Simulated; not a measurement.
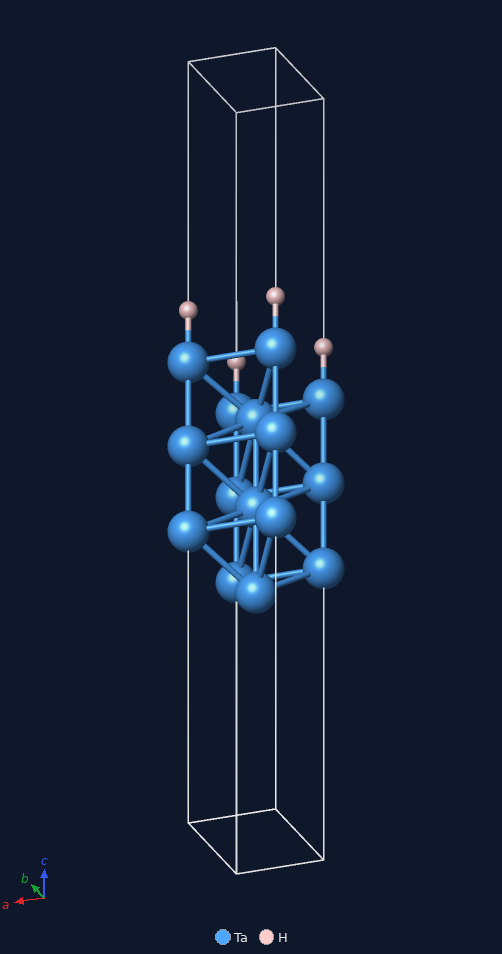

A ball-and-stick rendering, viewed from a general direction. Thin lines show the simulation cell, with boundary atoms drawn in all their periodic places.

- The structure is one of Ta6H.
- One cell contains 6 Ta, 1 H, 7 atoms in all.
- Each H has one Ta.
- Within bonding distance, the neighbour counts come to Ta 7 to 12 (mean 10.2).
- The contacts within bonding distance build Ta6H layers parallel to (001).

Starting structure: a structure based on an entry of the Crystallography Open Database, from which, or from its relaxed cell, a slab was cut and an adsorbate added. The atoms were relaxed in a fixed cell with DFT PBEsol, scalar-relativistic, plane waves, PAW, but for three held in place.

Some atoms or directions were held in place while the rest relaxed, and force components of up to 1.6 eV/Å remain.

Timing: the PBEsol relaxation behind this (7 atoms in its input) took 1.7 min of wall time on 4 threads of Intel Xeon at 2.5 GHz (Skylake/Cascade Lake), with a peak memory of 0.86 GiB. The host was shared, so the time is rough. The program was a development build.
